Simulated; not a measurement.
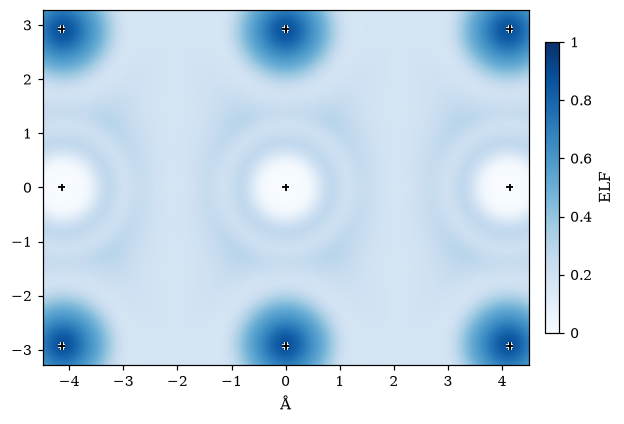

The ELF on a plane through atoms (crosses mark nuclei in the plane).

Computed with DFT PBEsol, scalar-relativistic, plane waves, PAW.

Candidates:
A. InAg$_{3}$, a = 4.14 Å, b = 4.14 Å, c = 4.14 Å, α = 90.00°, β = 90.00°, γ = 90.00°. Space group Pm-3m; a generated structure, not necessarily the stable one.
B. Si$_{2}$Ni, a = 3.81 Å, b = 3.81 Å, c = 9.34 Å, α = 90.00°, β = 90.00°, γ = 120.00°. Space group Fm-3m; a generated structure, not necessarily the stable one; computed without spin polarisation.
C. CsSnI$_{3}$, a = 8.77 Å, b = 12.24 Å, c = 8.40 Å, α = 90.00°, β = 90.00°, γ = 90.00°. Space group Pnma; a cell that goes back to a database of computed crystals (as listed there, or changed since), not necessarily the ambient phase.

Q: Which system is this?

A: Candidate A: InAg$_{3}$ on the (110) plane of the conventional cell, which holds Ag and In. In–Ag (2.93 Å): the ELF is about 0.25 at the midpoint (no shared electron pair shows on this line).

Run times: 3 timed runs behind this (PBEsol cell relaxation; inputs of 4 to 20 atoms) took 52 s to 4.9 min of wall time each, on 4 to 8 threads of Intel Xeon 6975P-C (Granite Rapids) or Intel Xeon Platinum 8259CL (Skylake/Cascade Lake). The hosts were shared, so the times are rough. The program was a development build.
